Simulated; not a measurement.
# Field-gradient calculation, with input and output: Ti5Ge3 (part 2 of 2)

Continued. System: Ti5Ge3 (16 atoms in the cell). Method: DFT, PBE, plane waves, PAW, Ueff = -5 eV on Ti d, no spin polarisation; cutoff 420 eV, 6×6×7 k-mesh, Fermi–Dirac smearing of 0.05 eV. The structure derives from an entry of the Crystallography Open Database. Some settings of this run were made unusual or wrong on purpose.

Geometry of the input (Å; fractional positions):
```
7.5370  0.0000  0.0000
-3.7685  6.5272  0.0000
0.0000  0.0000  5.2230
Ti 0.3333  0.6667  0.0000
Ti 0.6667  0.3333  0.5000
Ti 0.6667  0.3333  0.0000
Ti 0.3333  0.6667  0.5000
Ti 0.2300  0.0000  0.2500
Ti 0.2300  0.2300  0.7500
Ti -0.0000  0.2300  0.2500
Ti 0.7700  0.0000  0.7500
Ti 0.7700  0.7700  0.2500
Ti -0.0000  0.7700  0.7500
Ge 0.6000  0.0000  0.2500
Ge 0.6000  0.6000  0.7500
Ge -0.0000  0.6000  0.2500
Ge 0.4000  0.0000  0.7500
Ge 0.4000  0.4000  0.2500
Ge -0.0000  0.4000  0.7500
```

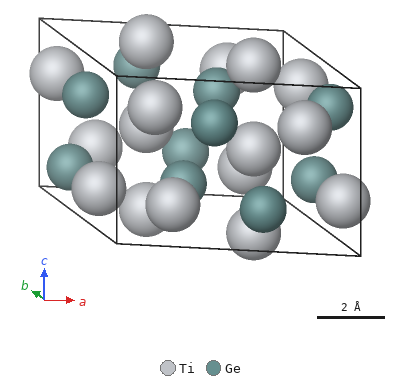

The structure (spheres-only view of the cell of the calculation, seen slightly off an axis).

## Output, continued
```
  k-point 0: bands = ["-42.4002", "-42.3732", "-42.3732", "-42.3703", "-42.3528", "-42.3528", "-41.9973", "-41.9965", "-41.8588", "-41.8581", "-18.8106", "-18.8031", "-18.7915", "-18.7366", "-18.7284", "-18.7284", "-18.7232", "-18.7232", "-18.7068", "-18.7068", "-18.6965", "-18.6396", "-18.6092", "-18.6092", "-18.6083", "-18.6083", "-18.6071", "-18.6071", "-18.5637", "-18.5513", "-18.3434", "-18.3434", "-18.3393", "-18.3393", "-18.2293", "-18.2293", "-18.2283", "-18.2283", "-17.7889", "-17.7876", "-10.3290", "-10.3288", "-10.3279", "-10.3279", "-10.3244", "-10.3244", "-10.3215", "-10.3177", "-10.3177", "-10.3168", "-10.3002", "-10.3002", "-10.2894", "-10.2894", "-10.2854", "-10.2854", "-10.2832", "-10.2811", "-10.2661", "-10.2661", "-10.2654", "-10.2654", "-10.2614", "-10.2610", "-10.2552", "-10.2552", "-10.2509", "-10.2498", "-10.2498", "-10.2422", "2.8965", "4.3890", "4.3890", "5.8320", "5.8320", "6.1806", "8.6920", "9.1740", "9.8512", "9.8512", "10.1439", "10.3650", "10.3650", "10.4005", "10.4005", "11.3518", "11.3518", "11.6799", "11.8774", "12.0001", "12.0491", "12.0491", "12.3158", "12.3158", "12.3689", "12.3689", "12.5771", "12.6665", "12.7027", "13.0579", "13.0579", "13.1020", "13.5260", "13.5260", "13.5781", "13.7926", "13.7926", "13.9563", "14.3912", "14.5749", "14.5749", "15.0466", "15.0466", "15.1466", "15.1466", "15.3775", "15.3775", "15.4510", "15.4510", "16.1243", "16.1243", "16.1707", "16.2635"]
  k-point 1: bands = ["-42.3987", "-42.3724", "-42.3724", "-42.3718", "-42.3541", "-42.3541", "-41.9899", "-41.9893", "-41.8649", "-41.8643", "-18.8099", "-18.8064", "-18.7673", "-18.7550", "-18.7550", "-18.7169", "-18.7169", "-18.6970", "-18.6892", "-18.6892", "-18.6643", "-18.6362", "-18.6192", "-18.6192", "-18.6079", "-18.6079", "-18.5928", "-18.5928", "-18.5741", "-18.5514", "-18.3385", "-18.3385", "-18.3344", "-18.3344", "-18.2357", "-18.2357", "-18.2342", "-18.2342", "-17.8379", "-17.8369", "-10.3349", "-10.3332", "-10.3332", "-10.3307", "-10.3270", "-10.3270", "-10.3152", "-10.3139", "-10.3111", "-10.3111", "-10.2998", "-10.2998", "-10.2902", "-10.2902", "-10.2847", "-10.2847", "-10.2834", "-10.2831", "-10.2657", "-10.2657", "-10.2650", "-10.2650", "-10.2607", "-10.2599", "-10.2552", "-10.2552", "-10.2512", "-10.2498", "-10.2498", "-10.2430", "3.0028", "4.4574", "4.4574", "5.7806", "5.7806", "5.8636", "8.8183", "9.4799", "9.4926", "9.4926", "10.2525", "10.2925", "10.2925", "10.8644", "10.8644", "11.3659", "11.3659", "11.6124", "11.7325", "11.9813", "12.0194", "12.0194", "12.1510", "12.2810", "12.2810", "12.4058", "12.4058", "12.6928", "12.9706", "12.9706", "13.2245", "13.2609", "13.6255", "13.6550", "13.6550", "13.7113", "13.7926", "13.7926", "14.5823", "14.5823", "14.6389", "15.0181", "15.0181", "15.0607", "15.0607", "15.4192", "15.4192", "15.4292", "15.4292", "15.9988", "16.0754", "16.0754", "16.1586"]
  k-point 2: bands = ["-42.3943", "-42.3761", "-42.3699", "-42.3699", "-42.3575", "-42.3575", "-41.9693", "-41.9692", "-41.8825", "-41.8824", "-18.8078", "-18.8045", "-18.7715", "-18.7715", "-18.7394", "-18.7394", "-18.7310", "-18.6535", "-18.6535", "-18.6266", "-18.6232", "-18.6232", "-18.6131", "-18.6058", "-18.6058", "-18.6031", "-18.5830", "-18.5830", "-18.5524", "-18.5226", "-18.3244", "-18.3244", "-18.3202", "-18.3202", "-18.2531", "-18.2531", "-18.2507", "-18.2507", "-17.9735", "-17.9734", "-10.3404", "-10.3387", "-10.3387", "-10.3352", "-10.3327", "-10.3327", "-10.3108", "-10.3035", "-10.3015", "-10.3015", "-10.2987", "-10.2987", "-10.2922", "-10.2922", "-10.2892", "-10.2844", "-10.2844", "-10.2839", "-10.2646", "-10.2646", "-10.2644", "-10.2644", "-10.2582", "-10.2576", "-10.2548", "-10.2548", "-10.2521", "-10.2502", "-10.2502", "-10.2454", "3.3147", "4.6551", "4.6551", "5.1857", "5.6039", "5.6039", "9.1811", "9.2341", "9.2341", "10.0406", "10.0406", "10.1071", "10.5510", "11.2048", "11.3824", "11.3824", "11.4092", "11.4092", "11.4342", "11.5928", "12.0172", "12.0172", "12.2125", "12.2125", "12.2485", "12.5113", "12.5113", "12.8466", "12.8466", "12.8606", "13.4816", "13.5587", "13.7116", "13.7523", "13.8256", "13.8256", "13.8309", "13.8309", "14.6269", "14.6269", "14.9435", "14.9435", "14.9762", "14.9762", "15.0097", "15.3509", "15.3509", "15.4294", "15.4294", "15.6671", "15.8637", "15.8637", "16.0094"]
  k-point 27: bands = ["-42.3886", "-42.3821", "-42.3657", "-42.3657", "-42.3618", "-42.3618", "-41.9402", "-41.9402", "-41.9092", "-41.9092", "-18.8091", "-18.8043", "-18.7651", "-18.7651", "-18.7540", "-18.7540", "-18.6949", "-18.6493", "-18.6308", "-18.6308", "-18.6265", "-18.6265", "-18.6219", "-18.6020", "-18.6015", "-18.6015", "-18.5864", "-18.5864", "-18.3696", "-18.3696", "-18.3049", "-18.3000", "-18.3000", "-18.2962", "-18.2774", "-18.2749", "-18.2749", "-18.2729", "-18.1649", "-18.1649", "-10.3417", "-10.3408", "-10.3408", "-10.3395", "-10.3383", "-10.3383", "-10.3009", "-10.3009", "-10.2974", "-10.2961", "-10.2961", "-10.2949", "-10.2936", "-10.2930", "-10.2930", "-10.2873", "-10.2868", "-10.2868", "-10.2627", "-10.2627", "-10.2615", "-10.2615", "-10.2576", "-10.2570", "-10.2536", "-10.2536", "-10.2535", "-10.2509", "-10.2504", "-10.2504", "4.4287", "4.4287", "4.6986", "4.9763", "4.9763", "5.0247", "9.0562", "9.4669", "9.6607", "9.6607", "9.9294", "9.9294", "11.2300", "11.2300", "11.2409", "11.2903", "11.2903", "11.4732", "11.9240", "11.9512", "11.9512", "12.0290", "12.2719", "12.2719", "12.5011", "12.7139", "13.0594", "13.0594", "13.3325", "13.3325", "13.4220", "13.5045", "13.6680", "13.6680", "13.7968", "13.8906", "13.8906", "14.0788", "14.1588", "14.4294", "14.7170", "14.7170", "14.7890", "14.7890", "14.7904", "14.8934", "14.8934", "15.0250", "15.1627", "15.1627", "15.6311", "15.6311", "15.7468"]
Occupation matrices written to [file]
--- Löwdin populations: 16 sites ---
  site symbol       q [e]
     0     Ti     11.6359
     1     Ti     11.6359
     2     Ti     11.6359
     3     Ti     11.6359
     4     Ti     11.5942
     5     Ti     11.5942
     6     Ti     11.5942
     7     Ti     11.5942
     8     Ti     11.5942
     9     Ti     11.5942
    10     Ge     14.4913
    11     Ge     14.4913
    12     Ge     14.4913
    13     Ge     14.4913
    14     Ge     14.4913
    15     Ge     14.4913
  spilling = 0.004625 (of n_electrons = 204.000000)
```

## File populations.tsv
```
# site	symbol	l	j	q
# orbitals = lowdin
# n_electrons = 204.000000
# spilling = 0.004625
# projection_atom_Ti: [Ne] 3s2 3p6 3d2 4s2
# projection_atom_Ge: [Ar] 3d10 4s2 4p2
0	Ti	0_3S	-	1.889248
0	Ti	0_4S	-	0.553612
0	Ti	1_3P	-	5.982852
0	Ti	2_3D	-	3.210218
1	Ti	0_3S	-	1.889248
1	Ti	0_4S	-	0.553612
1	Ti	1_3P	-	5.982852
1	Ti	2_3D	-	3.210218
2	Ti	0_3S	-	1.889248
2	Ti	0_4S	-	0.553612
2	Ti	1_3P	-	5.982852
2	Ti	2_3D	-	3.210218
3	Ti	0_3S	-	1.889248
3	Ti	0_4S	-	0.553612
3	Ti	1_3P	-	5.982852
3	Ti	2_3D	-	3.210218
4	Ti	0_3S	-	1.919108
4	Ti	0_4S	-	0.596806
4	Ti	1_3P	-	5.989742
4	Ti	2_3D	-	3.088513
5	Ti	0_3S	-	1.919108
5	Ti	0_4S	-	0.596806
5	Ti	1_3P	-	5.989742
5	Ti	2_3D	-	3.088513
6	Ti	0_3S	-	1.919108
6	Ti	0_4S	-	0.596806
6	Ti	1_3P	-	5.989742
6	Ti	2_3D	-	3.088513
7	Ti	0_3S	-	1.919108
7	Ti	0_4S	-	0.596806
7	Ti	1_3P	-	5.989742
7	Ti	2_3D	-	3.088513
8	Ti	0_3S	-	1.919108
8	Ti	0_4S	-	0.596806
8	Ti	1_3P	-	5.989742
8	Ti	2_3D	-	3.088513
9	Ti	0_3S	-	1.919108
9	Ti	0_4S	-	0.596806
9	Ti	1_3P	-	5.989742
9	Ti	2_3D	-	3.088513
10	Ge	0_4S	-	1.383075
10	Ge	1_4P	-	3.112654
10	Ge	2_3D	-	9.995579
11	Ge	0_4S	-	1.383075
11	Ge	1_4P	-	3.112654
11	Ge	2_3D	-	9.995579
12	Ge	0_4S	-	1.383075
12	Ge	1_4P	-	3.112654
12	Ge	2_3D	-	9.995579
13	Ge	0_4S	-	1.383075
13	Ge	1_4P	-	3.112654
13	Ge	2_3D	-	9.995579
14	Ge	0_4S	-	1.383075
14	Ge	1_4P	-	3.112654
14	Ge	2_3D	-	9.995579
15	Ge	0_4S	-	1.383075
15	Ge	1_4P	-	3.112654
15	Ge	2_3D	-	9.995579
```

## Outcome

- outcome: converged
- space group (tolerance 0.01 Å): P6₃/mcm (193)
- electrons treated: 204
- free energy: −50829.9919 eV
- Fermi energy: 13.524 eV
- pressure: −3.14 GPa
- field gradient V_zz (10²¹ V/m²): Ti −1.02, Ti −1.02, Ti −1.02, Ti −1.02, Ti −2.23, Ti −2.23, Ti −2.23, Ti −2.23 (the first 8 of 16 sites)
- largest force (length of the vector), held atoms and coordinates included: 0.893 eV/Å
- hardware: 4 threads of Intel Xeon (Sapphire Rapids), 64 GiB of memory available, shared host
- wall time: 28 s (CPU time 1.8 min)
- peak memory: 1.8 GiB

## Diagnosis

A setting was made wrong on purpose: an enormous or negative U (`hamiltonian.hubbard`). Such a U lies far outside the physical range. The program still converged; that alone doesn't make its numbers results for the intended system.
